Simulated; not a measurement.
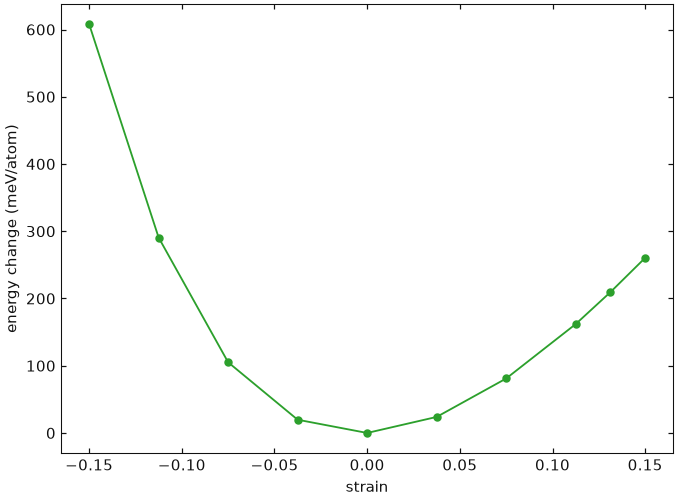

The picture above shows the energy change against strain.

Calculation: homogeneous strain of a crystal along one Voigt pattern with engineering shear, fractional coordinates fixed, by plane-wave density functional theory with PAW datasets, free energies less that of the undisturbed cell; scalar-relativistic. Level: r2SCAN, no spin polarisation.

> For which of these solids was it computed?
A. ZnS, P6_3mc (No. 186), 19.6 Å³/atom, strain pattern [1, 0, 0, 0, 0, 0]
B. Sn, Im-3m (No. 229), 27.2 Å³/atom, strain pattern [1, 1, 0, 0, 0, 0]
C. Ir, P6_3/mmc (No. 194), 14.6 Å³/atom, strain pattern [0, 0, 0, 0, 1, 0]

B, Sn: energy change from 0 meV/atom to 608 meV/atom. The others give: ZnS, energy change from 0.00 meV/atom to 22.35 meV/atom; Ir, energy change from 0.00 meV/atom to 89.83 meV/atom.

For Ir, limits of the calculation: reference crystal is not relaxed.

For Sn, limits of the calculation: reference crystal is not relaxed.

For ZnS, limits of the calculation: reference crystal is not relaxed.

Run times: 29 of the runs behind this (r2SCAN single point) took 9.6 to 63 s of wall time each (median 31 s), on one thread of various AMD EPYC, Arm Neoverse and Intel Xeon processors. The hosts were shared, and the program was a development build.
